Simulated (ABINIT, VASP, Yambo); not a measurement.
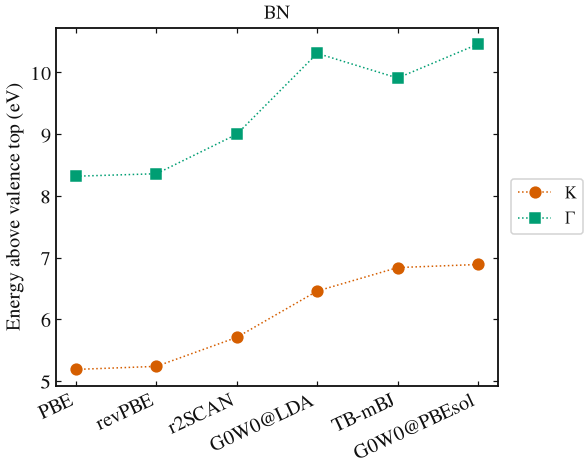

Lowest conduction level at each named k point, counted from the valence-band top at Γ, by several methods on one cell of wurtzite BN, space group P6_3mc, 4 atoms in the cell; a = 2.554 Å, c = 4.227 Å (hexagonal axes). All runs are without spin-orbit coupling and carry no moments.

Q: How do the methods rank at K?

A: From low to high: PBE 5.19, revPBE 5.24, r2SCAN 5.71, G0W0@LDA 6.46, TB-mBJ 6.84, G0W0@PBEsol 6.89 eV. Too close to rank are PBE against revPBE (different cutoffs) and TB-mBJ against G0W0@PBEsol (different programs, potentials, meshes and cutoffs).

Q: Do the methods agree on which of these conduction levels is lowest?

A: Yes: all put it at K.

| method | program | K (eV) | Γ (eV) |
| --- | --- | --- | --- |
| PBE | ABINIT | 5.19 | 8.32 |
| revPBE | ABINIT | 5.24 | 8.36 |
| r2SCAN | ABINIT | 5.71 | 9.00 |
| G0W0@LDA | VASP | 6.46 | 10.31 |
| TB-mBJ | ABINIT | 6.84 | 9.91 |
| G0W0@PBEsol | Yambo | 6.89 | 10.46 |

Settings. PBE: JTH PAW PBE v2.0, 12×12×6 k mesh, 680 eV cutoff, Fermi-Dirac smearing of 0.05 eV (ABINIT 10.8.3 (patched build)). revPBE: JTH PAW PBE v2.0, 12×12×6 k mesh, 844 eV cutoff, Fermi-Dirac smearing of 0.05 eV (ABINIT). r2SCAN: JTH PAW PBE v2.0, 12×12×6 k mesh, 844 eV cutoff, Fermi-Dirac smearing of 0.05 eV (ABINIT 10.8.3 (patched build)). G0W0@LDA: LDA, VASP PAW LDA potentials, release 64 (N_GW, B_GW), 6×6×3 k mesh, 500 eV cutoff, Gaussian smearing of 0.01 eV (VASP 6.6.1), G0W0 with cutoff of the response function 100 eV, frequency points 64, empty bands 31 and GW iterations 1. TB-mBJ: JTH PAW LDA v2.0, 12×12×6 k mesh, 844 eV cutoff, Fermi-Dirac smearing of 0.05 eV (ABINIT 10.8.3 (patched build)). G0W0@PBEsol: PBEsol, PseudoDojo 0.4.1 SR PBEsol standard, 6×6×4 k mesh, 1143 eV cutoff, fixed occupations (Yambo), G0W0 with frequency dependence of W plasmon pole, bands in the response 108, bands in the self-energy 108, cutoff of the response matrix 18 Ry and cutoff of exchange and Vxc 84 Ry.

These are six of the 19 methods that were run on this cell. Runs that lie over 0.07 eV from the median of the programs for their method weren't drawn. The runs come from different programs and meshes, which adds differences of its own. The usual form of BN is layered hexagonal. LDA, GGA and most meta-GGA functionals understate gaps. revPBE, r2SCAN and TB-mBJ: the PAW data sets were made with another functional. G0W0@LDA and G0W0@PBEsol: the k mesh is coarse, so the values aren't converged. G0W0@LDA: bands, screening cutoff and mesh are small and nothing is extrapolated, so the quasiparticle values aren't converged. TB-mBJ: the constant c of TB-mBJ comes from the pseudo density here, which moves gaps by up to 0.3 eV between sets of potentials. The GW runs differ in bands or cutoffs. The GW values are at finite bands, cutoffs and mesh, short of the basis limit.

Wall times with 4 atoms in the input: PBE single point in ABINIT, 22 s on one thread; revPBE band structure in ABINIT, 64 s on one thread; r2SCAN band structure in ABINIT, 2.8 min on one thread; TB-mBJ band structure in ABINIT, 7.2 min on one thread. They ran on various Arm Neoverse and Intel Xeon processors. The times give a sense of scale, and aren't a controlled comparison. The hosts were shared with other jobs, which can slow a run.
